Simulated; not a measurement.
Consider HfPt.

```cif
data_structure
_symmetry_space_group_name_H-M 'P 1'
_symmetry_Int_Tables_number 1
_cell_length_a 4.5451
_cell_length_b 4.5451
_cell_length_c 5.6505
_cell_angle_alpha 90.000
_cell_angle_beta 90.000
_cell_angle_gamma 120.000
_cell_volume 101.09
loop_
_atom_site_label
_atom_site_type_symbol
_atom_site_fract_x
_atom_site_fract_y
_atom_site_fract_z
_atom_site_occupancy
Hf1 Hf 0.00000 0.00000 0.00000 1
Hf2 Hf 0.66667 0.33333 0.33333 1
Hf3 Hf 0.33333 0.66667 0.66667 1
Pt1 Pt 0.33333 0.66667 0.16667 1
Pt2 Pt 0.00000 0.00000 0.50000 1
Pt3 Pt 0.66667 0.33333 0.83333 1
```

Space group R-3m; changed on purpose from its base cell (equal xy, yz and zx shear strains of +1 %, PAW files); computed pressure about 13 GPa in this cell.

Level of theory: DFT, PBEsol, PAW with the program's default frozen-core files, scalar-relativistic.

### What can the converged valence pseudo-density and electron localisation function tell about the bonding?

Hf–Pt (2.79 Å): ρ is about 0.35 e/Å³ halfway; the ELF is about 0.30 at the midpoint: no shared electron pair shows on this line.

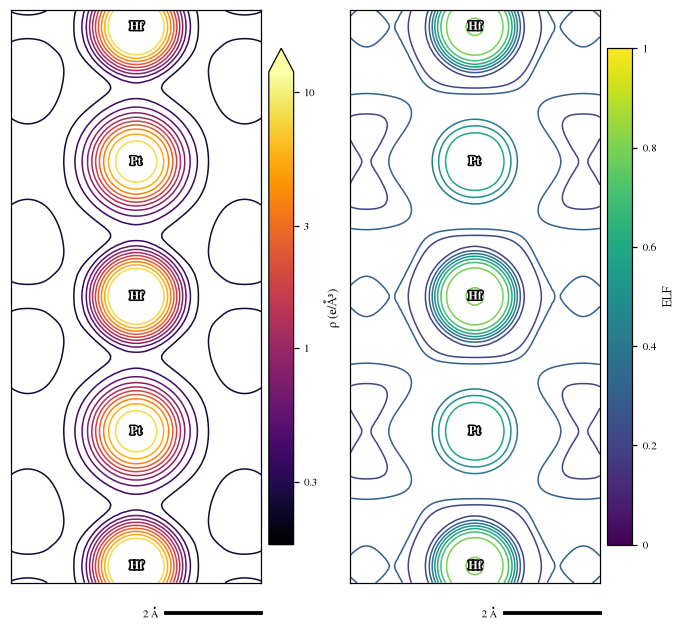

Computed valence pseudo-density and electron localisation function on the (100) plane of the conventional cell, in this order. 

In a PAW calculation such maps are meaningful between the atoms, not at the nuclei.

Cost: the run behind this (2 atoms in its input) took 8.2 s on one thread of Intel Xeon Platinum 8488C (Sapphire Rapids), with a peak memory of 0.52 GiB. Launch command: `dft run input.yaml --threads 1 --pin off --max-ram 3072MiB --backend cpu --events-out ev --progress --plain --runs-dir out`. The host was shared with other jobs. The program was a development build.
